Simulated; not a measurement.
# Field-gradient calculation of SnI₄ (part 1 of 3)

System: SnI₄ (40 atoms in the cell).
Method: DFT, PBE, plane-wave PAW, default files, with spin-orbit coupling.

The run did not end well. It belongs to a series of runs on one base structure; here: spin-orbit coupling at the relaxed positions. Figures and captions count atoms from 1; the log counts them from 0 in places.

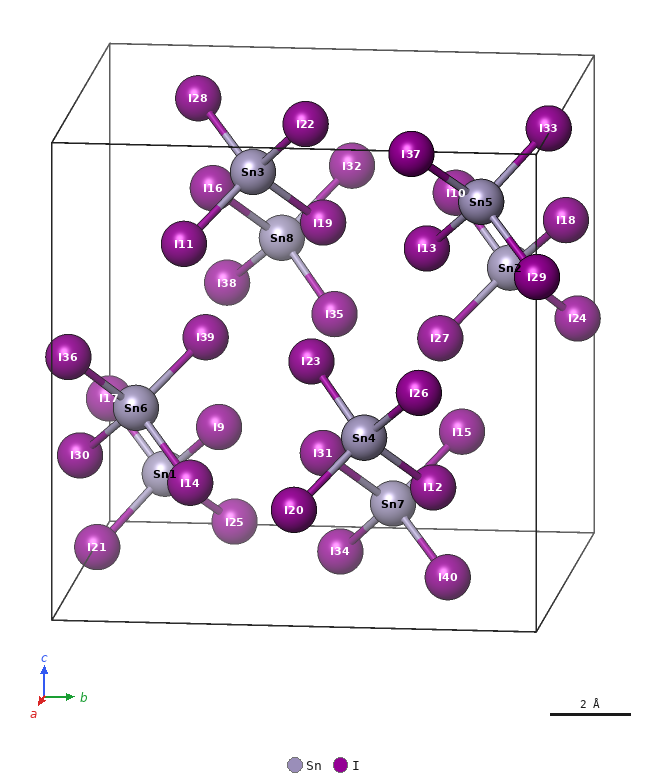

**Figure 1.** The structure (ball-and-stick view of the cell of the calculation, seen at an oblique angle; atoms are numbered from 1 in the order of the input). Near neighbours in the crystal (not all of them lie inside the picture): Sn has 4 I at 2.70 to 2.71 Å; I has 1 Sn at 2.70 to 2.71 Å.

## Input file
```yaml
crystal:
  lattice:
    - [12.26, 0.0, 0.0]
    - [0.0, 12.26, 0.0]
    - [0.0, 0.0, 12.26]
  atoms:
    - { symbol: Sn, position: [0.129173686, 0.129173686, 0.129173686] }
    - { symbol: Sn, position: [0.370826314, 0.870826314, 0.629173686] }
    - { symbol: Sn, position: [0.629173686, 0.370826314, 0.870826314] }
    - { symbol: Sn, position: [0.870826314, 0.629173686, 0.370826314] }
    - { symbol: Sn, position: [0.870826314, 0.870826314, 0.870826314] }
    - { symbol: Sn, position: [0.629173686, 0.129173686, 0.370826314] }
    - { symbol: Sn, position: [0.370826314, 0.629173686, 0.129173686] }
    - { symbol: Sn, position: [0.129173686, 0.370826314, 0.629173686] }
    - { symbol: I, position: [0.2564712901, 0.2564712901, 0.2564712901] }
    - { symbol: I, position: [0.2435287099, 0.7435287099, 0.7564712901] }
    - { symbol: I, position: [0.7564712901, 0.2435287099, 0.7435287099] }
    - { symbol: I, position: [0.7435287099, 0.7564712901, 0.2435287099] }
    - { symbol: I, position: [0.7435287099, 0.7435287099, 0.7435287099] }
    - { symbol: I, position: [0.7564712901, 0.2564712901, 0.2435287099] }
    - { symbol: I, position: [0.2435287099, 0.7564712901, 0.2564712901] }
    - { symbol: I, position: [0.2564712901, 0.2435287099, 0.7564712901] }
    - { symbol: I, position: [1.0050801482, 0.9990948524, 0.2577042797] }
    - { symbol: I, position: [0.4949198518, 0.0009051476, 0.7577042797] }
    - { symbol: I, position: [0.5050801482, 0.5009051476, 0.7422957203] }
    - { symbol: I, position: [-0.0050801482, 0.4990948524, 0.2422957203] }
    - { symbol: I, position: [0.2577042797, 1.0050801482, 0.9990948524] }
    - { symbol: I, position: [0.7577042797, 0.4949198518, 0.0009051476] }
    - { symbol: I, position: [0.7422957203, 0.5050801482, 0.5009051476] }
    - { symbol: I, position: [0.2422957203, -0.0050801482, 0.4990948524] }
    - { symbol: I, position: [0.9990948524, 0.2577042797, 1.0050801482] }
    - { symbol: I, position: [0.0009051476, 0.7577042797, 0.4949198518] }
    - { symbol: I, position: [0.5009051476, 0.7422957203, 0.5050801482] }
    - { symbol: I, position: [0.4990948524, 0.2422957203, -0.0050801482] }
    - { symbol: I, position: [-0.0050801482, 0.0009051476, 0.7422957203] }
    - { symbol: I, position: [0.5050801482, 0.9990948524, 0.2422957203] }
    - { symbol: I, position: [0.4949198518, 0.4990948524, 0.2577042797] }
    - { symbol: I, position: [1.0050801482, 0.5009051476, 0.7577042797] }
    - { symbol: I, position: [0.7422957203, -0.0050801482, 0.0009051476] }
    - { symbol: I, position: [0.2422957203, 0.5050801482, 0.9990948524] }
    - { symbol: I, position: [0.2577042797, 0.4949198518, 0.4990948524] }
    - { symbol: I, position: [0.7577042797, 1.0050801482, 0.5009051476] }
    - { symbol: I, position: [0.0009051476, 0.7422957203, -0.0050801482] }
    - { symbol: I, position: [0.9990948524, 0.2422957203, 0.5050801482] }
    - { symbol: I, position: [0.4990948524, 0.2577042797, 0.4949198518] }
    - { symbol: I, position: [0.5009051476, 0.7577042797, 1.0050801482] }
kpoints:
  mp_grid: { grid: [3, 3, 3] }
scf:
  occupations: { method: fermi_dirac, width: 0.02 }
hamiltonian:
  xc: pbe
  pseudopotentials: { kind: paw_fr }
output:
  forces: true
  stress: true
  populations: true
  efg:
    quadrupole_moments_barn: { Sn: -0.132, I: -0.68822 }
    contact_densities: true
magnetization:
  noncollinear: true
  spin_orbit: true
```

Command:
```bash
dft run input.yaml --threads 4 --pin off --max-ram 10240MiB --backend cpu --events-out ev --progress --plain --runs-dir out
```

## Output
```
Engine: dft, x86_64-unknown-linux-gnu
Pseudopotentials: kind: paw_fr
Pseudopotential: Sn, paw_fr, valence charge 14, recommended cutoff 420 eV (normal), Sn.paw#standard-fr
Pseudopotential: I, paw_fr, valence charge 17, recommended cutoff 420 eV (normal), I.paw#standard-fr
Functional definition: PBE
  parameter kappa = 0.804
  parameter beta = 0.06672455060314922
  exchange = pbe_x(kappa = kappa, mu = beta*pi^2/3)
  correlation = pbe_c(beta = beta)
non-collinear run that drives no moment, with spin-orbit: no starting moment large enough to seed its density (crystal.atoms[].spin), no starting occupations that ask for one, no magnetisation constraint and no magnetic field, so the semilocal B_xc is pinned to zero
Crystal: 40 atoms, lattice volume = 1842.771 Å³
Basis set: ecut = 420 eV, 36041 PW (Γ), exchange–correlation on 180×180×180 points (8 copies of the dense FFT grid, shifted against one another)
Bands: 788, of which v1, the nominal top of the filled ones, is band 656 counted from 1 (655 counted from 0)
Symmetry: 24 space group operations + 24 with time reversal
Magnetic group: BNS 205.34 (UNI 1536), of the structure as read, at distance tolerance 1.2e-4 Å
k-points: 4 of 27
Projection manifold: j_resolved (fully-relativistic pseudo-atomic orbitals)
Non-local potential: Sn, projectors of the file, l = 0: 2, l = 1: 4, l = 2: 4, l = 3: 4
Non-local potential: I, projectors of the file, l = 0: 2, l = 1: 4, l = 2: 4, l = 3: 4
PAW form: soft (Blöchl's): semilocal exchange-correlation on the pseudo side does not see the compensation charge
PAW one-centre angular grid: Sn, 590 points (default); XC on 64 Gauss nodes
PAW one-centre angular grid: I, 590 points (default); XC on 96 Gauss nodes
Initial density: superposition of atomic densities (chi_scale 0.1, normalization cell, long waves kept (reshape's long-wave potential 0.07 eV rms))
Initial wavefunctions: pseudopotential atomic-orbital guess
Functional: x = pbe(κ = 0.804, μ = 0.2195149727645171), c = pbe(β = 0.06672455060314922)
SCF iter   1: F=—  HF=-288731.658829 eV  |F-HF|=—  |Δ(HF+E_count)|=         —  Δρ=2.37e-2  dr2=1.15e1  dr2_m=0.00e0 (ungated)  ethr=1.00e-1  |M|=0.00e0 ∫|m|=0.00e0 μB  |m|>n=0.0e0 m-floor=0.0e0 τ_xc=0.0e0  β_m=0.30  ⟨swp⟩=11.2  Hψ=18432  notcnv=0
preconditioner: auto → Resta (q_TF=auto, 2.297 Å⁻¹)  ε∞=3.1  [insulator: Δε(μ)=1.340 eV  Ē_g=9.572 eV  σ=0.020 eV  W_gap=1.00  n_scr=388 (ndim 8)  ℏωp=13.8 eV  f_vac=0.113  D(μ)=0.00/eV (n_scr^D=0)  ε∞_Penn≈3.1]
spin=Noncollinear: Resta preconditioning applied to the charge; magnetization (m_x, m_y, m_z) channels mix plain (no charge-response kernel on spin).
SCF iter   2: F=—  HF=-288739.385149 eV  |F-HF|=—  |Δ(HF+E_count)|=    7.73e0  Δρ=1.74e-2  dr2=1.37e1  dr2_m=0.00e0 (ungated)  ethr=1.75e-3  |M|=0.00e0 ∫|m|=0.00e0 μB  |m|>n=0.0e0 m-floor=0.0e0 τ_xc=0.0e0  β_m=0.30  ⟨swp⟩=5.0  Hψ=13732  notcnv=0  defer=452
SCF iter   3: F=—  HF=-288737.165389 eV  |F-HF|=—  |Δ(HF+E_count)|=    2.22e0  Δρ=1.21e-2  dr2=5.64e0  dr2_m=0.00e0 (ungated)  ethr=1.75e-3  |M|=0.00e0 ∫|m|=0.00e0 μB  |m|>n=0.0e0 m-floor=0.0e0 τ_xc=0.0e0  β_m=0.59  ⟨swp⟩=4.0  Hψ=10199  notcnv=0  defer=452
iter 4 solved again at ethr=5.87e-5 eV; its pass at ethr=8.60e-4 eV (dr2=3.85e-1 eV) is discarded
SCF iter   4: F=—  HF=-288736.037880 eV  |F-HF|=—  |Δ(HF+E_count)|=    1.13e0  Δρ=2.91e-3  dr2=3.97e-1  dr2_m=0.00e0 (ungated)  ethr=5.87e-5  |M|=0.00e0 ∫|m|=0.00e0 μB  |m|>n=0.0e0 m-floor=0.0e0 τ_xc=0.0e0  β_m=0.75  ⟨swp⟩=4.8  Hψ=21972  notcnv=0  defer=452
SCF iter   5: F=—  HF=-288735.986830 eV  |F-HF|=—  |Δ(HF+E_count)|=   5.11e-2  Δρ=1.25e-3  dr2=1.08e-1  dr2_m=0.00e0 (ungated)  ethr=5.87e-5  |M|=0.00e0 ∫|m|=0.00e0 μB  |m|>n=0.0e0 m-floor=0.0e0 τ_xc=0.0e0  β_m=0.78  ⟨swp⟩=3.0  Hψ=10258  notcnv=0  defer=452
SCF iter   6: F=—  HF=-288735.980733 eV  |F-HF|=—  |Δ(HF+E_count)|=   6.10e-3  Δρ=7.26e-4  dr2=3.22e-2  dr2_m=0.00e0 (ungated)  ethr=1.64e-5  |M|=0.00e0 ∫|m|=0.00e0 μB  |m|>n=0.0e0 m-floor=0.0e0 τ_xc=0.0e0  β_m=0.89  ⟨swp⟩=4.0  Hψ=10935  notcnv=0  defer=452
SCF iter   7: F=—  HF=-288735.978825 eV  |F-HF|=—  |Δ(HF+E_count)|=   1.91e-3  Δρ=5.16e-4  dr2=1.97e-2  dr2_m=0.00e0 (ungated)  ethr=4.91e-6  |M|=0.00e0 ∫|m|=0.00e0 μB  |m|>n=0.0e0 m-floor=0.0e0 τ_xc=0.0e0  β_m=0.91  ⟨swp⟩=3.8  Hψ=10377  notcnv=0  defer=452
SCF iter   8: F=—  HF=-288735.975388 eV  |F-HF|=—  |Δ(HF+E_count)|=   3.44e-3  Δρ=2.70e-4  dr2=5.56e-3  dr2_m=0.00e0 (ungated)  ethr=3.01e-6  |M|=0.00e0 ∫|m|=0.00e0 μB  |m|>n=0.0e0 m-floor=0.0e0 τ_xc=0.0e0  β_m=0.88  ⟨swp⟩=3.0  Hψ=10287  notcnv=0  defer=452
SCF iter   9: F=—  HF=-288735.974851 eV  |F-HF|=—  |Δ(HF+E_count)|=   5.37e-4  Δρ=1.31e-4  dr2=1.28e-3  dr2_m=0.00e0 (ungated)  ethr=8.48e-7  |M|=0.00e0 ∫|m|=0.00e0 μB  |m|>n=0.0e0 m-floor=0.0e0 τ_xc=0.0e0  β_m=0.94  ⟨swp⟩=4.0  Hψ=11222  notcnv=0  defer=452
SCF iter  10: F=—  HF=-288735.974602 eV  |F-HF|=—  |Δ(HF+E_count)|=   2.48e-4  Δρ=4.19e-5  dr2=4.43e-5  dr2_m=0.00e0 (ungated)  ethr=1.95e-7  |M|=0.00e0 ∫|m|=0.00e0 μB  |m|>n=0.0e0 m-floor=0.0e0 τ_xc=0.0e0  β_m=0.84  ⟨swp⟩=4.0  Hψ=11413  notcnv=0  defer=452
SCF iter  11: F=—  HF=-288735.975566 eV  |F-HF|=—  |Δ(HF+E_count)|=   9.64e-4  Δρ=1.89e-5  dr2=3.24e-6  dr2_m=0.00e0 (ungated)  ethr=6.76e-9  |M|=0.00e0 ∫|m|=0.00e0 μB  |m|>n=0.0e0 m-floor=0.0e0 τ_xc=0.0e0  β_m=0.92  ⟨swp⟩=4.8  Hψ=14727  notcnv=0  defer=452
SCF iter  12: F=—  HF=-288735.975567 eV  |F-HF|=—  |Δ(HF+E_count)|=   7.16e-7  Δρ=6.85e-6  dr2=2.11e-6  dr2_m=0.00e0 (ungated)  ethr=4.93e-10  |M|=0.00e0 ∫|m|=0.00e0 μB  |m|>n=0.0e0 m-floor=0.0e0 τ_xc=0.0e0  β_m=0.85  ⟨swp⟩=4.0  Hψ=13497  notcnv=0  defer=452
SCF iter  13: F=—  HF=-288735.975566 eV  |F-HF|=—  |Δ(HF+E_count)|=   3.91e-7  Δρ=1.66e-6  dr2=1.11e-7  dr2_m=0.00e0 (ungated)  ethr=3.21e-10  |M|=0.00e0 ∫|m|=0.00e0 μB  |m|>n=0.0e0 m-floor=0.0e0 τ_xc=0.0e0  β_m=0.87  ⟨swp⟩=4.0  Hψ=10918  notcnv=0  defer=452
SCF iter  14: F=-288735.975566 eV  HF=-288735.975566 eV  |F-HF|=1.51e-8  |Δ(HF+E_count)|=   1.85e-8  Δρ=1.01e-6  dr2=2.47e-8  dr2_m=0.00e0 (ungated)  ethr=1.70e-11  |M|=0.00e0 ∫|m|=0.00e0 μB  |m|>n=0.0e0 m-floor=0.0e0 τ_xc=0.0e0  ⟨swp⟩=4.0  Hψ=12394  notcnv=0  defer=452
SCF 1 converged in 14 iterations: F = -288735.975566 eV  dr2 = 2.47e-8
  Residual-converged pass: ⟨swp⟩=3.0  Hψ=9819  notcnv=0  max |occ|·‖R‖ = 6.7e-6 eV (tolerance 6.7e-6 eV)  dr2=2.52e-8  dr2_m=0.00e0 (ungated)  dr2_onsite=3.57e-9  max |Δocc| = 3.0e-23
  greatest PAW one-centre occupation: 0.999 electrons in one spin orbital (limit 2), on the I atom at site 10 (counted from 0), in its partial waves of l = 2
```

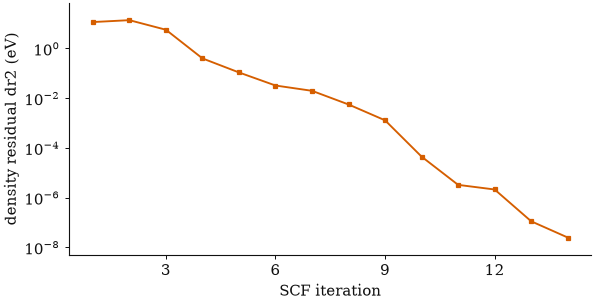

**Figure 2.** Convergence of the self-consistent field: density residual dr2 against the SCF iteration. The residual falls almost steadily, with no more than small rises. The field converged; the run failed or was cut off later.

```
SCF converged after 14 iterations
Magnetization: |M| = 0.0000 μB,  M = (+0.0000, +0.0000, +0.0000) μB
Absolute magnetization: 0.0000 μB (∫|m|)
  site 0: m = (+0.0000, +0.0000, +0.0000) μB, |m| = 0.0000 μB  (R = 1.12 Å)
  site 1: m = (+0.0000, +0.0000, +0.0000) μB, |m| = 0.0000 μB  (R = 1.12 Å)
  site 2: m = (+0.0000, +0.0000, +0.0000) μB, |m| = 0.0000 μB  (R = 1.12 Å)
  site 3: m = (+0.0000, +0.0000, +0.0000) μB, |m| = 0.0000 μB  (R = 1.12 Å)
  site 4: m = (+0.0000, +0.0000, +0.0000) μB, |m| = 0.0000 μB  (R = 1.12 Å)
  site 5: m = (+0.0000, +0.0000, +0.0000) μB, |m| = 0.0000 μB  (R = 1.12 Å)
  site 6: m = (+0.0000, +0.0000, +0.0000) μB, |m| = 0.0000 μB  (R = 1.12 Å)
  site 7: m = (+0.0000, +0.0000, +0.0000) μB, |m| = 0.0000 μB  (R = 1.12 Å)
  site 8: m = (+0.0000, +0.0000, +0.0000) μB, |m| = 0.0000 μB  (R = 1.12 Å)
  site 9: m = (+0.0000, +0.0000, +0.0000) μB, |m| = 0.0000 μB  (R = 1.12 Å)
  site 10: m = (+0.0000, +0.0000, +0.0000) μB, |m| = 0.0000 μB  (R = 1.12 Å)
  site 11: m = (+0.0000, +0.0000, +0.0000) μB, |m| = 0.0000 μB  (R = 1.12 Å)
  site 12: m = (+0.0000, +0.0000, +0.0000) μB, |m| = 0.0000 μB  (R = 1.12 Å)
  site 13: m = (+0.0000, +0.0000, +0.0000) μB, |m| = 0.0000 μB  (R = 1.12 Å)
  site 14: m = (+0.0000, +0.0000, +0.0000) μB, |m| = 0.0000 μB  (R = 1.12 Å)
  site 15: m = (+0.0000, +0.0000, +0.0000) μB, |m| = 0.0000 μB  (R = 1.12 Å)
  site 16: m = (+0.0000, +0.0000, +0.0000) μB, |m| = 0.0000 μB  (R = 1.12 Å)
  site 17: m = (+0.0000, +0.0000, +0.0000) μB, |m| = 0.0000 μB  (R = 1.12 Å)
  site 18: m = (+0.0000, +0.0000, +0.0000) μB, |m| = 0.0000 μB  (R = 1.12 Å)
  site 19: m = (+0.0000, +0.0000, +0.0000) μB, |m| = 0.0000 μB  (R = 1.12 Å)
  site 20: m = (+0.0000, +0.0000, +0.0000) μB, |m| = 0.0000 μB  (R = 1.12 Å)
  site 21: m = (+0.0000, +0.0000, +0.0000) μB, |m| = 0.0000 μB  (R = 1.12 Å)
  site 22: m = (+0.0000, +0.0000, +0.0000) μB, |m| = 0.0000 μB  (R = 1.12 Å)
  site 23: m = (+0.0000, +0.0000, +0.0000) μB, |m| = 0.0000 μB  (R = 1.12 Å)
  site 24: m = (+0.0000, +0.0000, +0.0000) μB, |m| = 0.0000 μB  (R = 1.12 Å)
  site 25: m = (+0.0000, +0.0000, +0.0000) μB, |m| = 0.0000 μB  (R = 1.12 Å)
  site 26: m = (+0.0000, +0.0000, +0.0000) μB, |m| = 0.0000 μB  (R = 1.12 Å)
  site 27: m = (+0.0000, +0.0000, +0.0000) μB, |m| = 0.0000 μB  (R = 1.12 Å)
  site 28: m = (+0.0000, +0.0000, +0.0000) μB, |m| = 0.0000 μB  (R = 1.12 Å)
  site 29: m = (+0.0000, +0.0000, +0.0000) μB, |m| = 0.0000 μB  (R = 1.12 Å)
  site 30: m = (+0.0000, +0.0000, +0.0000) μB, |m| = 0.0000 μB  (R = 1.12 Å)
  site 31: m = (+0.0000, +0.0000, +0.0000) μB, |m| = 0.0000 μB  (R = 1.12 Å)
  site 32: m = (+0.0000, +0.0000, +0.0000) μB, |m| = 0.0000 μB  (R = 1.12 Å)
  site 33: m = (+0.0000, +0.0000, +0.0000) μB, |m| = 0.0000 μB  (R = 1.12 Å)
  site 34: m = (+0.0000, +0.0000, +0.0000) μB, |m| = 0.0000 μB  (R = 1.12 Å)
  site 35: m = (+0.0000, +0.0000, +0.0000) μB, |m| = 0.0000 μB  (R = 1.12 Å)
  site 36: m = (+0.0000, +0.0000, +0.0000) μB, |m| = 0.0000 μB  (R = 1.12 Å)
  site 37: m = (+0.0000, +0.0000, +0.0000) μB, |m| = 0.0000 μB  (R = 1.12 Å)
  site 38: m = (+0.0000, +0.0000, +0.0000) μB, |m| = 0.0000 μB  (R = 1.12 Å)
  site 39: m = (+0.0000, +0.0000, +0.0000) μB, |m| = 0.0000 μB  (R = 1.12 Å)
Free energy (F): -288735.975566 eV
Harris-Foulkes:  -288735.975566 eV  (|F-HF|=1.51e-8)
Internal energy: -288735.975566 eV  (E = F + TS)
E sigma→0 (E₀):  -288735.975566 eV
Fermi energy:    4.506832 eV
--- Per-component energies (eV) ---
  E_band       = -14485.127953
  E_kinetic    = 7527.055501
  E_local      = -81019.190259  (includes V_loc(G=0)·N_el)
  E_nonlocal   = -3139.628341
  E_hartree    = 41601.282265
  E_xc         = -7138.526795
  E_vxc        = -4852.004234  (∫ρ·V_xc dr)
  E_paw        = -187352.814375  (= ΣΔE_a)
  E_vpaw       = -16203.948732  (= ΣTr[D̂ρ^β])
  E_aug_tail   = -0.000168  (compensation charges beyond the density's cutoff)
  E_ewald      = -59214.153394
  E_smearing   = -0.000000  (= −TS)
  E_closure    = 0.000000  (closes the sum)
  Σ components = -288735.975566   (vs F -288735.975566, Δ=0.00e0)
--- Forces (eV/Å), atoms counted from 1 ---
  atom   1  Sn     0.00212594     0.00212594     0.00212594
  atom   2  Sn    -0.00212594    -0.00212594     0.00212594
  atom   3  Sn     0.00212594    -0.00212594    -0.00212594
  atom   4  Sn    -0.00212594     0.00212594    -0.00212594
  atom   5  Sn    -0.00212594    -0.00212594    -0.00212594
  atom   6  Sn     0.00212594     0.00212594    -0.00212594
  atom   7  Sn    -0.00212594     0.00212594     0.00212594
  atom   8  Sn     0.00212594    -0.00212594     0.00212594
  atom   9  I      0.04692296     0.04692296     0.04692296
  atom  10  I     -0.04692296    -0.04692296     0.04692296
  atom  11  I      0.04692296    -0.04692296    -0.04692296
  atom  12  I     -0.04692296     0.04692296    -0.04692296
  atom  13  I     -0.04692296    -0.04692296    -0.04692296
  atom  14  I      0.04692296     0.04692296    -0.04692296
  atom  15  I     -0.04692296     0.04692296     0.04692296
  atom  16  I      0.04692296    -0.04692296     0.04692296
  atom  17  I     -0.04439825    -0.05694724     0.05272865
  atom  18  I      0.04439825     0.05694724     0.05272865
  atom  19  I     -0.04439825     0.05694724    -0.05272865
  atom  20  I      0.04439825    -0.05694724    -0.05272865
  atom  21  I      0.05272865    -0.04439825    -0.05694724
  atom  22  I      0.05272865     0.04439825     0.05694724
  atom  23  I     -0.05272865    -0.04439825     0.05694724
  atom  24  I     -0.05272865     0.04439825    -0.05694724
  atom  25  I     -0.05694724     0.05272865    -0.04439825
  atom  26  I      0.05694724     0.05272865     0.04439825
  atom  27  I      0.05694724    -0.05272865    -0.04439825
  atom  28  I     -0.05694724    -0.05272865     0.04439825
  atom  29  I      0.04439825     0.05694724    -0.05272865
  atom  30  I     -0.04439825    -0.05694724    -0.05272865
  atom  31  I      0.04439825    -0.05694724     0.05272865
  atom  32  I     -0.04439825     0.05694724     0.05272865
  atom  33  I     -0.05272865     0.04439825     0.05694724
  atom  34  I     -0.05272865    -0.04439825    -0.05694724
  atom  35  I      0.05272865     0.04439825    -0.05694724
  atom  36  I      0.05272865    -0.04439825     0.05694724
  atom  37  I      0.05694724    -0.05272865     0.04439825
  atom  38  I     -0.05694724    -0.05272865    -0.04439825
  atom  39  I     -0.05694724     0.05272865     0.04439825
  atom  40  I      0.05694724     0.05272865    -0.04439825
  max |Σ_I F_I| component: 3.47e-17 eV/Å
--- Stress (GPa, compression-positive) ---
        1.067133      -0.000000       0.000000
       -0.000000       1.067133       0.000000
        0.000000       0.000000       1.067133
  P = ⅓ Tr σ = 1.0671 GPa (10.671 kbar)
```
